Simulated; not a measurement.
Read the following structure.

```yaml
crystal:
  lattice:
    - [5.14898, 0.00000, 0.00000]
    - [0.00000, 5.14898, 0.00000]
    - [0.00000, 0.00000, 2.79483]
  atoms:
    - { symbol: Ge, position: [0.50000, 0.00000, 0.75000] }
    - { symbol: Ge, position: [0.50000, 0.50000, 0.50000] }
    - { symbol: Ge, position: [0.00000, 0.50000, 0.25000] }
    - { symbol: Ge, position: [0.00000, 0.00000, 0.00000] }
```

Q: What crystal do these data define?

A: The element is germanium. It belongs to space group I4_1/amd (No. 141) and has a body-centred tetragonal lattice. Among the common structure types it is β-tin type. The cell holds four atoms. About every Ge there are six Ge at 2.67 to 2.79 Å. The bonds build a three-dimensional framework.

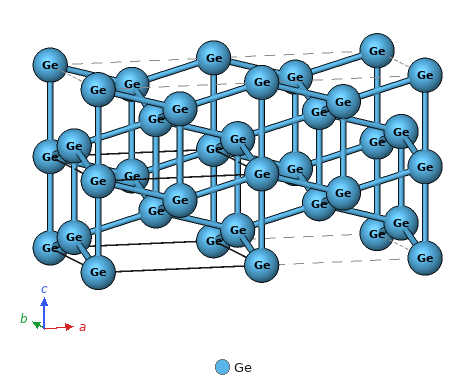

Structure drawing (ball-and-stick), viewed slightly off an axis. The picture spans 2×1×2 cells, one conventional unit cell being drawn with solid lines. Colours: germanium blue.

The structure was taken from a structure listed in the Materials Project. Earlier steps of the study may have refined or changed the cell and positions. It went into a calculation with the program.

The PBEsol single point behind this (2 atoms in its input) needed 12 s (wall time) on one thread of Arm Neoverse V2, with a peak memory of 0.44 GiB. Command: `dft run input.yaml --threads 1 --pin off --max-ram 2560MiB --backend cpu --events-out ev --progress --plain --runs-dir out`. The host was shared with other jobs. The program was a development build.
